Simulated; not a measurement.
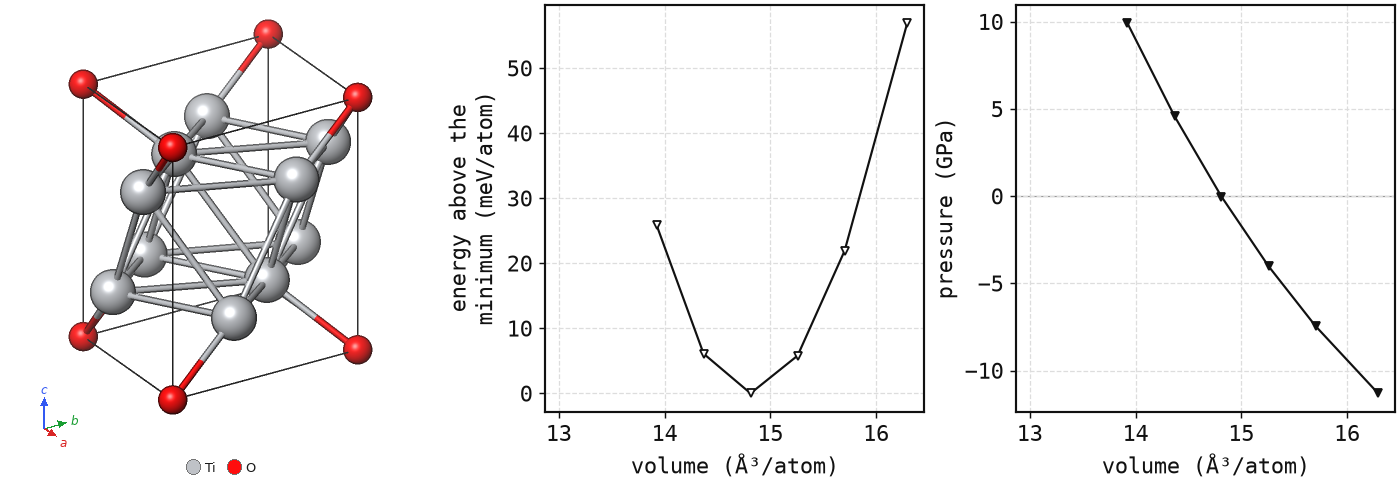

The plot gives the computed energy above the minimum and pressure against volume for Ti₆O, space group P-31m (No. 162). The conventional cell is drawn beside the plot.

Cell as given: a = 5.052 Å, b = 5.052 Å, c = 4.690 Å, α = 90.00°, β = 90.00°, γ = 120.00°; 7 atoms.

Computed with an electronic-structure code: third-order Birch-Murnaghan fit to density functional energies at scaled volumes of the given relaxed cell, shape and atoms relaxed at each volume (as far as symmetry leaves them free); energies count from the fitted minimum; plane waves with PAW datasets, Γ-centred k mesh. Level: PBEsol, no spin polarisation.

- wave cutoff: 420 eV
- k mesh: 12×12×8
- occupations: Gaussian
- smearing width: 0.1 eV

The points at volume 13.036 Å³/atom and 13.480 Å³/atom are left out of the plot. What values does the calculation give there?

| volume (Å³/atom) | energy above the minimum (meV/atom) | pressure (GPa) |
| --- | --- | --- |
| 13.036 | 115.7 | 23.15 |
| 13.480 | 61.6 | 16.05 |

Note: no spin polarisation, a magnetic state may lie lower.

Wall-clock times with 7 atoms in the input, where recorded: PBEsol fixed-volume relaxation (7 runs), 2.7 to 4.5 min each; PBEsol cell relaxation, 8.2 min. They ran on 2 threads of Intel Xeon at 2.5 GHz (Skylake/Cascade Lake). Each time covers all that its run computed. The hosts were shared, so the times are rough. The program was a development build.
